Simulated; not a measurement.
Run report: Si$_{31}$O, geometry relaxation (part 2 of 4)

Continued. System: Si$_{31}$O (defect cell, 32 atoms in the cell). Method: DFT PBE, scalar-relativistic, plane waves, PAW, spin-polarised; cutoff 420 eV, 3×3×1 k-mesh, Gaussian smearing of 0.05 eV, collinear spins. The structure derives from an entry of the Crystallography Open Database.

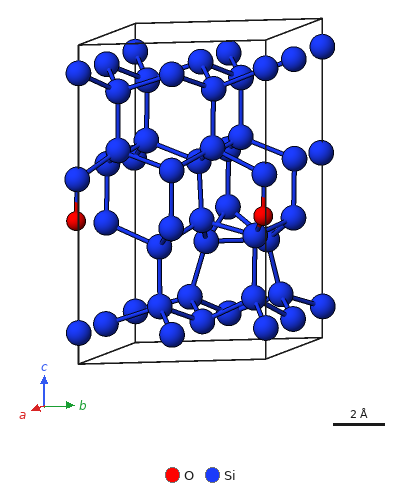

The geometry at step 12 of the log (ball-and-stick view of the cell of the calculation, seen slightly off an axis).

**Output, continued**
```
relax step  11: F+E_penalty+E_count = -20275.98732966 eV  Δ(F+E_penalty+E_count) = -3.202e-2 eV  max|allowed force component| = 1.310e-1 eV/Å  Δτ_max = 0.0964 Å  (6 SCF iters, dr2 threshold 5.26e-5 eV, accepted)
SCF 12 converged in 8 iterations: F = -20275.992074 eV  dr2 = 1.74e-9
relax step  12: F+E_penalty+E_count = -20275.99207355 eV  Δ(F+E_penalty+E_count) = -4.744e-3 eV  max|allowed force component| = 5.135e-2 eV/Å  Δτ_max = 0.0261 Å  (8 SCF iters, accepted)
SCF iter   1: F=—  HF=-20275.993073 eV  |F-HF|=—  |Δ(HF+E_count)|=         —  Δρ=2.78e-4 (↑2.78e-4 ↓2.32e-4)  dr2=1.07e-3  dr2_m=5.71e-5  M=0.000 μB ∫|m|=0.004 μB  β_m=0.30  ethr=8.16e-6  ⟨swp⟩=2.0  Hψ=1926  notcnv=0  defer=284
preconditioner: auto → Resta (q_TF=auto, 2.095 Å⁻¹)  ε∞=5.3  [insulator: Δε(μ)=0.596 eV  Ē_g=8.007 eV  σ=0.050 eV  W_gap=1.00  n_scr=98 (ndim 8)  ℏωp=16.7 eV  f_vac=0.001  D(μ)=0.00/eV (n_scr^D=0)  ε∞_Penn≈5.3]
spin=Collinear: Resta preconditioning applied to the charge; magnetization (m = ρ↑ − ρ↓) channel mixes plain (no charge-response kernel on spin).
SCF iter   2: F=—  HF=-20275.993018 eV  |F-HF|=—  |Δ(HF+E_count)|=   5.49e-5  Δρ=2.00e-4 (↑2.00e-4 ↓1.70e-4)  dr2=4.97e-4  dr2_m=3.13e-5  M=0.000 μB ∫|m|=0.003 μB  β_m=0.65  ethr=8.23e-7  ⟨swp⟩=1.0  Hψ=1140  notcnv=0  defer=284
SCF iter   3: F=—  HF=-20275.992984 eV  |F-HF|=—  |Δ(HF+E_count)|=   3.37e-5  Δρ=2.76e-5 (↑2.76e-5 ↓2.45e-5)  dr2=1.50e-5  dr2_m=4.40e-7  M=0.000 μB ∫|m|=0.001 μB  β_m=0.69  ethr=3.82e-7  ⟨swp⟩=2.0  Hψ=1355  notcnv=0  defer=284
SCF iter   4: F=—  HF=-20275.992922 eV  |F-HF|=—  |Δ(HF+E_count)|=   6.21e-5  Δρ=1.32e-5 (↑1.32e-5 ↓1.26e-5)  dr2=3.50e-6  dr2_m=2.05e-8  M=0.000 μB ∫|m|=0.000 μB  β_m=0.66  ethr=1.15e-8  ⟨swp⟩=2.0  Hψ=1356  notcnv=0  defer=284
SCF iter   5: F=—  HF=-20275.992922 eV  |F-HF|=—  |Δ(HF+E_count)|=   2.93e-7  Δρ=4.23e-6 (↑4.23e-6 ↓4.04e-6)  dr2=5.07e-7  dr2_m=3.39e-9  M=0.000 μB ∫|m|=0.000 μB  β_m=0.68  ethr=2.69e-9  ⟨swp⟩=2.0  Hψ=1356  notcnv=0  defer=284
iter 6 did not close the SCF: its close was put off for a magnetic moment that had not settled (scf_convergence_deferred on its scf_iter line)
SCF iter   6: F=-20275.992922 eV  HF=-20275.992922 eV  |F-HF|=3.15e-8  |Δ(HF+E_count)|=   6.62e-8  Δρ=1.23e-6 (↑1.23e-6 ↓1.14e-6)  dr2=5.08e-8  dr2_m=7.68e-10  M=0.000 μB ∫|m|=0.000 μB  β_m=0.84  ethr=7.69e-11  ⟨swp⟩=4.0  Hψ=2980  notcnv=0
SCF iter   7: F=-20275.992922 eV  HF=-20275.992922 eV  |F-HF|=2.37e-9  |Δ(HF+E_count)|=   4.01e-8  Δρ=3.24e-7 (↑3.08e-7 ↓3.24e-7)  dr2=5.57e-9  dr2_m=3.12e-11  M=0.000 μB ∫|m|=0.000 μB  ethr=3.91e-11  ⟨swp⟩=2.0  Hψ=2832  notcnv=0
the starting moments were not kept: the SCF closed with an absolute magnetisation of 1.2e-5 μB, where they sum to 2.5 μB in size (5 sites). That is at most 0.1 of that sum. Measured as dr2_m measures the in/out step, that magnetisation stands 3.8e-12 eV from none, at or under the dr2_threshold of 1.0e-7 eV: it is no larger than a step whose dr2_m would equal this threshold.
SCF 13 converged in 7 iterations: F = -20275.992922 eV  dr2 = 5.57e-9
relax step  13: F+E_penalty+E_count = -20275.99292193 eV  Δ(F+E_penalty+E_count) = -8.484e-4 eV  max|allowed force component| = 1.257e-2 eV/Å  Δτ_max = 0.0092 Å  (7 SCF iters, accepted)
```

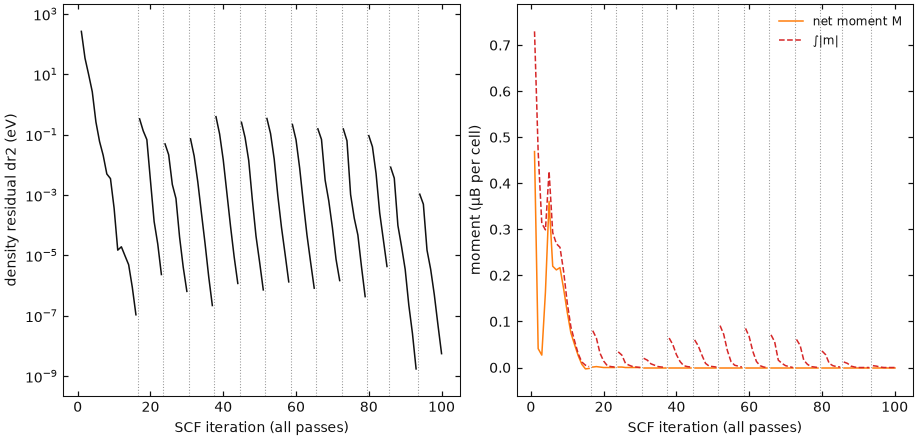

Convergence of the self-consistent field: density residual dr2 and magnetic moment against the SCF iteration. The dotted lines part the SCF passes of the relaxation: geometry steps, rejected trials and re-solves on a re-selected basis. The 13 passes take 6 to 16 iterations each, 100 in all. The net moment goes from 0.5 to 0.0 μB per cell, and ∫|m| falls to zero.

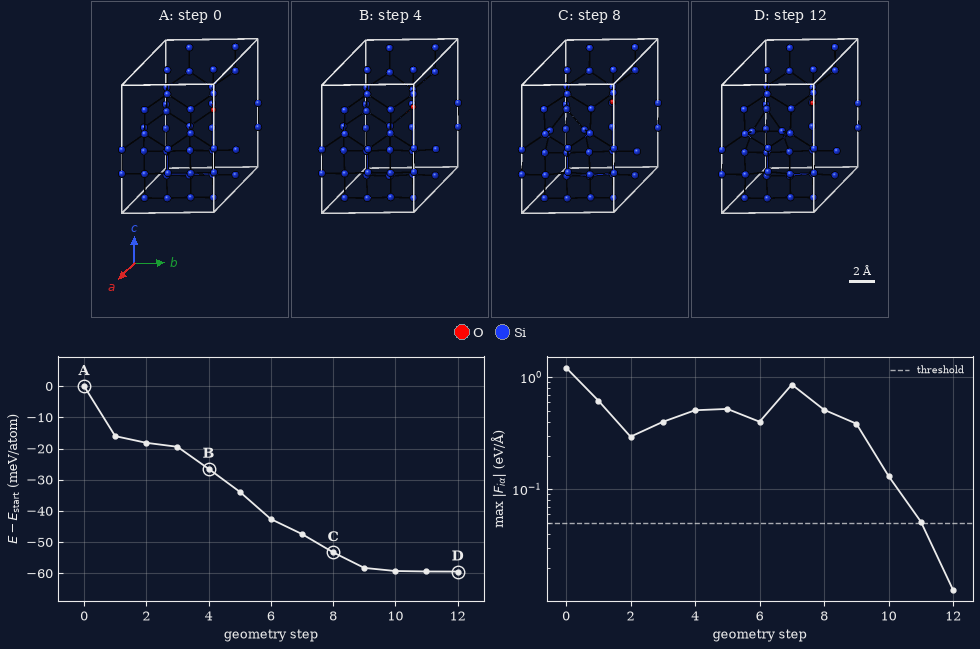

Frames of the relaxation (ball-and-stick view of the cell of the calculation (origin shifted), seen at an oblique angle) above the curves, on which the letters mark them (the first geometry is step 0 here and step 1 in the log).

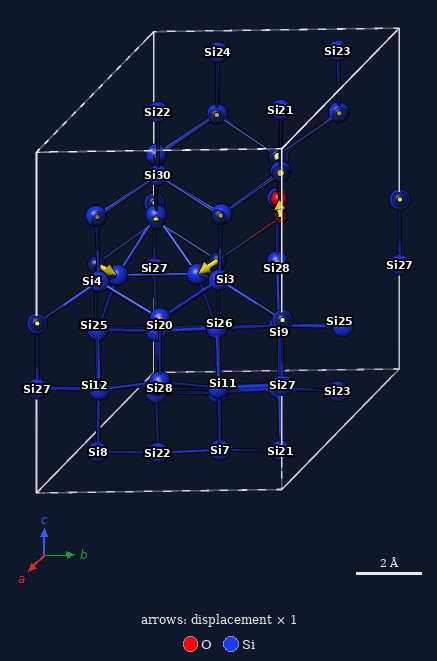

Start (faint) and end (solid) with the displacements as yellow arrows, at true length (ball-and-stick view of the cell of the calculation (origin shifted), seen at an oblique angle). The largest move is that of Si18, 0.77 Å. Largest moves by element: Si 0.77 Å, O 0.58 Å. The lattice vectors keep their values. Among the contacts that change: Si17–Si18 3.766 → 2.463 Å, O1–Si17 2.351 → 3.505 Å, O1–Si18 2.418 → 3.504 Å, O1–Si20 2.310 → 1.709 Å. New near contacts form: O1–Si13 (2.30 → 1.70 Å), O1–Si20 (2.31 → 1.71 Å), Si17–Si18 (3.77 → 2.46 Å). Among the angles that change: Si17–Si2–Si18 108.1° → 64.4°, Si13–O1–Si20 110.9° → 130.4°, O1–Si20–Si28 111.0° → 127.7°. Over 12 geometry steps the energy falls by 59.4 meV per atom. The largest force component goes from 1.2 to 0.013 eV/Å. (Atoms are counted from 1 in the order of the input.)

```
SCF converged after 7 iterations
Magnetization: 0.0000 μB (65.0000 up, 65.0000 down)
Absolute magnetization: 0.0000 μB (∫|ρ↑−ρ↓|, with the PAW one-centre terms)
Spin contamination: 0.0000 ħ² per cell (⟨S²⟩ above its minimum at these occupations)
Per-site moments (μB) at R_I (Å): [(-3.0168642789388195e-8, 0.7014985144593757), (6.977362410079836e-7, 0.9531464877930983), (1.2271151315966907e-7, 0.953226052571397), (1.1869758467409613e-7, 0.9532159271696704), (3.452280282331175e-8, 0.9616801529250598), (-2.7284226364441045e-8, 0.9633756277048705), (-3.013995434214014e-8, 0.9627014240937456), (-3.210002433070471e-8, 0.9627270746726168), (2.692239586248339e-8, 0.9635552329454926), (-6.789028982410741e-9, 0.9617763646025173), (1.0076516113947547e-8, 0.961212648274533), (9.256521768111658e-9, 0.9612559364042765), (7.511986047527571e-8, 0.7014985144593757), (-6.04109995885763e-8, 0.9562277335300157), (-2.166327772442994e-8, 0.960602018702876), (-1.8069786838223957e-8, 0.9606045500225301), (-3.630339094651386e-7, 0.9531464877930983), (-3.725148066516629e-7, 0.9532052855151282), (-1.0758432672786755e-7, 0.9565513224847529), (-3.739795006185974e-8, 0.7050212162102072), (-2.8131865364005504e-8, 0.9616801529250598), (1.9923853042423403e-8, 0.9633756277048705), (-8.611250617399361e-9, 0.9627014240937456), (-7.838808372319102e-9, 0.9627270746726168), (9.709586144986626e-8, 0.9577711637112887), (9.729731357442345e-8, 0.9577537825533705), (2.256405435336207e-8, 0.9638928645671702), (6.128415817848841e-8, 0.9643901967236881), (-1.0709824363529254e-7, 0.960602018702876), (3.916016040269202e-9, 0.9640208381934797), (-3.3512324024570606e-8, 0.9622177698315004), (-3.6343418211470124e-8, 0.9622084905756414)]
Free energy (F): -20275.992922 eV
Harris-Foulkes:  -20275.992922 eV  (|F-HF|=2.37e-9)
Internal energy: -20275.992922 eV  (E = F + TS)
E sigma→0 (E₀):  -20275.992922 eV
Fermi energy:    6.492550 eV
--- Per-component energies (eV) ---
  E_band       = 104.404915
  E_kinetic    = 1433.184198
  E_local      = -1489.772418  (includes V_loc(G=0)·N_el)
  E_nonlocal   = 853.360238
  E_hartree    = 483.013881
  E_xc         = -1785.987102
  E_vxc        = -1545.016018  (∫ρ·V_xc dr)
  E_paw        = -16055.303643  (= ΣΔE_a)
  E_vpaw       = -113.381694  (= ΣTr[D̂ρ^β])
  E_aug_tail   = 0.002655  (compensation charges beyond the density's cutoff)
  E_ewald      = -3714.490731
  E_smearing   = -0.000000  (= −TS)
  E_closure    = 0.000000  (closes the sum)
  Σ components = -20275.992922   (vs F -20275.992922, Δ=0.00e0)
--- Forces (eV/Å), atoms counted from 1 ---
  atom   1  O      0.00082144     0.00088329     0.00370770
  atom   2  Si    -0.00072501    -0.00006330    -0.00259291
  atom   3  Si     0.00482939     0.00291153    -0.00132739
  atom   4  Si     0.00488953     0.00301106    -0.00169276
  atom   5  Si     0.00753667     0.00366785    -0.01257547
  atom   6  Si     0.00828440     0.00548460    -0.00812675
  atom   7  Si    -0.00337782    -0.00421627    -0.00387758
  atom   8  Si    -0.00478972    -0.00073126    -0.00265290
  atom   9  Si    -0.00062848    -0.00032087     0.00422801
  atom  10  Si    -0.00198519    -0.00210236     0.00141867
  atom  11  Si    -0.00076288     0.00420846    -0.00838624
  atom  12  Si     0.00248526    -0.00278773    -0.00926249
  atom  13  Si     0.00220388     0.00136708     0.00949822
  atom  14  Si     0.00362790     0.00241550     0.00379627
  atom  15  Si    -0.00428641    -0.00254569     0.00407460
  atom  16  Si    -0.00401389    -0.00222072     0.00474033
  atom  17  Si    -0.00270132    -0.00226825     0.00679007
  atom  18  Si    -0.00177330    -0.00261322     0.00805725
  atom  19  Si     0.00214001     0.00110198    -0.00018517
  atom  20  Si    -0.00594917    -0.00244818    -0.00121821
  atom  21  Si     0.00367059     0.00331942     0.00457549
  atom  22  Si     0.00313069     0.00079912     0.00236535
  atom  23  Si    -0.00654879    -0.00233251     0.00710326
  atom  24  Si    -0.00620880    -0.00534977     0.00546719
  atom  25  Si     0.00319911     0.00457745     0.00144618
  atom  26  Si     0.00373217     0.00066974     0.00140861
  atom  27  Si    -0.00313575    -0.00095497     0.00458263
  atom  28  Si    -0.00348097    -0.00356996     0.00292767
  atom  29  Si     0.00566493     0.00326911    -0.00165872
  atom  30  Si     0.00033146    -0.00018806    -0.00338699
  atom  31  Si    -0.00548371     0.00257597    -0.01070807
  atom  32  Si    -0.00068713    -0.00555057    -0.00858591
  max |Σ_I F_I| component: 5.01e-5 eV/Å
--- Relaxed structure (13 steps of the walk, 13 accepted, 0 SCFs on fresh bases) ---
  F+E_penalty+E_count = -20275.99292193 eV   max|allowed force component| = 1.257e-2 eV/Å
  atoms:
    - { symbol: O, position: [-0.06571897896216401, -0.03287847185369871, 0.4436380671242872] }
    - { symbol: Si, position: [-0.023495038123788836, 0.4882447636410926, 0.41605431862611625] }
    - { symbol: Si, position: [0.5118768224232133, 0.0009248653782371689, 0.4101242740247081] }
    - { symbol: Si, position: [0.5118582575115962, 0.5109109319991519, 0.4101303645570883] }
    - { symbol: Si, position: [-0.0005909490775109137, -0.00027099634617043126, 0.9117405556742524] }
    - { symbol: Si, position: [-0.005780377800875869, 0.4971133710688834, 0.8998860205789161] }
    - { symbol: Si, position: [0.5005831922040334, -0.0005812740572546379, 0.9065010896117404] }
    - { symbol: Si, position: [0.5005842233422998, 0.5011708054474533, 0.9064848470770537] }
    - { symbol: Si, position: [0.008912630102961009, 0.004464146271563529, 0.09812135996739135] }
    - { symbol: Si, position: [0.0007221480123535962, 0.5003770291906261, 0.0838262057723964] }
    - { symbol: Si, position: [0.513606016571579, -0.0010948955124007883, 0.09334602344268605] }
    - { symbol: Si, position: [0.5136058208870475, 0.5147082349916896, 0.09334349595152273] }
    - { symbol: Si, position: [-0.03258901881168336, -0.016328208535220604, 0.5763380398322909] }
    - { symbol: Si, position: [-0.01082701918216969, 0.4945614181203522, 0.5983242012484382] }
    - { symbol: Si, position: [0.4846028627526809, -0.0017827281889593552, 0.5931537408129867] }
    - { symbol: Si, position: [0.4845665772832638, 0.4863668130067799, 0.5931568271799234] }
    - { symbol: Si, position: [0.21631889892357153, 0.44598799825412233, 0.32498292818284086] }
    - { symbol: Si, position: [0.21623288528316872, 0.770439681404607, 0.32500619633007816] }
    - { symbol: Si, position: [0.656431023617407, 0.328205956004941, 0.33930821371995373] }
    - { symbol: Si, position: [0.7162378619127308, 0.8580890117049518, 0.37036761149258707] }
    - { symbol: Si, position: [0.3273697504898427, 0.16367538703215642, 0.8418759429771365] }
    - { symbol: Si, position: [0.3317350721830871, 0.665880352638939, 0.8424460930852422] }
    - { symbol: Si, position: [0.8320151825264206, 0.16050278649134192, 0.8406772760365617] }
    - { symbol: Si, position: [0.8320421732371329, 0.6715505977227718, 0.8406828203069125] }
    - { symbol: Si, position: [0.17640191095167812, 0.34539742362570197, 0.1499735461127439] }
    - { symbol: Si, position: [0.17641649133568163, 0.8310298543084835, 0.14997220032257053] }
    - { symbol: Si, position: [0.6697357028618753, 0.33486818933719914, 0.1530546816335989] }
    - { symbol: Si, position: [0.6847957912959179, 0.8424105503239523, 0.17389259391720588] }
    - { symbol: Si, position: [0.3015210739147589, 0.15074846894834376, 0.6511578735161159] }
    - { symbol: Si, position: [0.32721470736325464, 0.6636191027110402, 0.6553286421702393] }
    - { symbol: Si, position: [0.8190991618077123, 0.1570215302573402, 0.6550094515730305] }
    - { symbol: Si, position: [0.8190773079629246, 0.6620085347119824, 0.6549989059413843] }
--- Löwdin populations: 32 sites ---
  site symbol       q [e]    m [muB]
     0      O      6.7343    -0.0000
     1     Si      3.9478     0.0000
     2     Si      3.9835     0.0000
     3     Si      3.9836     0.0000
     4     Si      3.9577     0.0000
     5     Si      3.9621    -0.0000
     6     Si      3.9592    -0.0000
     7     Si      3.9593    -0.0000
     8     Si      3.9555     0.0000
     9     Si      3.9520    -0.0000
    10     Si      3.9531     0.0000
    11     Si      3.9531     0.0000
    12     Si      3.4270     0.0000
    13     Si      3.9521    -0.0000
    14     Si      3.9568    -0.0000
    15     Si      3.9568    -0.0000
    16     Si      3.9743    -0.0000
    17     Si      3.9743    -0.0000
    18     Si      3.9389    -0.0000
    19     Si      3.4393    -0.0000
    20     Si      3.9521    -0.0000
    21     Si      3.9700     0.0000
    22     Si      3.9640    -0.0000
    23     Si      3.9640    -0.0000
    24     Si      3.9575     0.0000
    25     Si      3.9574     0.0000
    26     Si      3.9618     0.0000
    27     Si      3.9938     0.0000
    28     Si      4.0010    -0.0000
    29     Si      3.9718     0.0000
    30     Si      4.0073    -0.0000
    31     Si      4.0073    -0.0000
  spilling = 0.010548 (of n_electrons = 130.000000)
settings of this run that can trade accuracy for cost: output.eigenvalues: false. Do not mix this run's numbers with those of runs without the same settings; the input reference describes each key
```

Cost: the run behind this (32 atoms in its input) took 3.8 min of wall time on 4 threads of Arm Neoverse V2, with a peak memory of 1.7 GiB. Launch command: `dft run input.yaml --threads 4 --pin off --max-ram 10240MiB --backend cpu --events-out ev --progress --plain --runs-dir out`. The host was shared, so the time is rough. The program was a development build.
